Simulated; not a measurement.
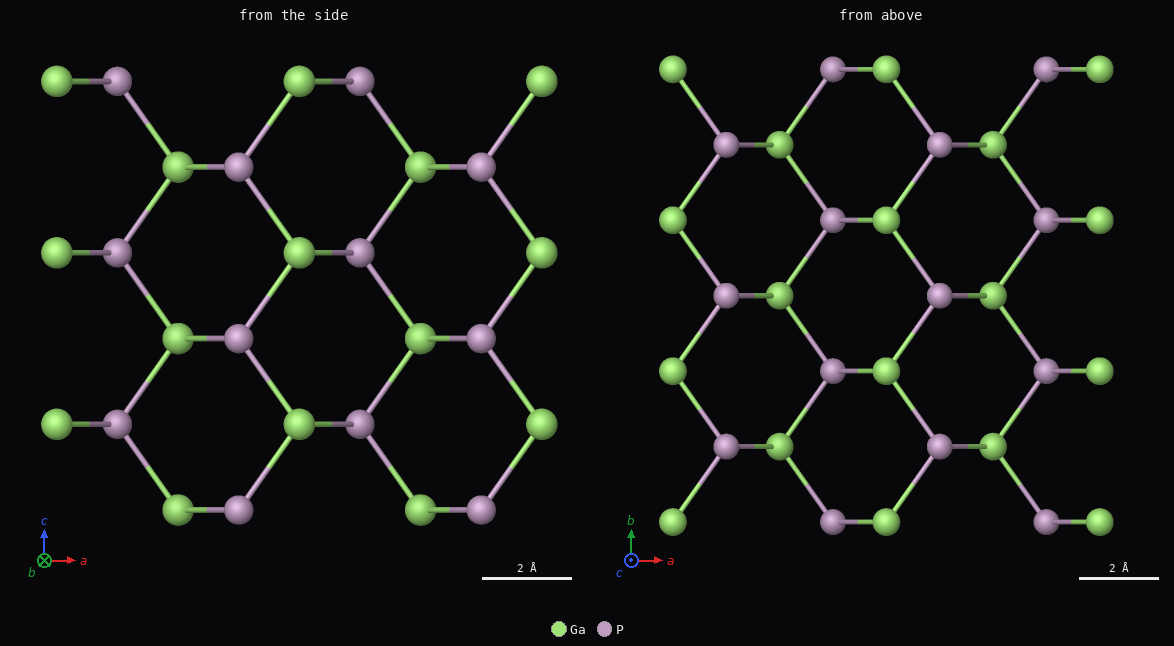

A ball-and-stick picture of a periodic slab, seen from the side and from above. The surface normal points up in side views; the vacuum is left out. 2×3 cells are drawn in the plane, with atoms at the edges repeated.

The cell holds 6 Ga, 6 P.

**Which atoms form the outer planes?**

The top face ends in Ga and P, the bottom face in Ga and P. The two faces are alike.

**What is the thickness of the slab?**

About 10 Å from the lowest to the highest atom.

**Write the layer sequence, upper face first.**

Six planes: GaP / GaP / GaP / GaP / GaP / GaP.

The structure was taken from a structure as deposited in the Crystallography Open Database. The crystal was then opened or pressed together across a cut. The program was used for an electronic-structure calculation on it.

At this level of theory the run's own cell isn't at rest (forces up to 2.1 eV/Å), so its distances can differ from those at equilibrium, the more so the softer the solid.

The r2SCAN single point behind this (12 atoms in its input) took 1.9 min on 2 threads of Intel Xeon at 2.5 GHz (Skylake/Cascade Lake), with a peak memory of 1.3 GiB. The host was shared, so the time is rough. The program was a development build.
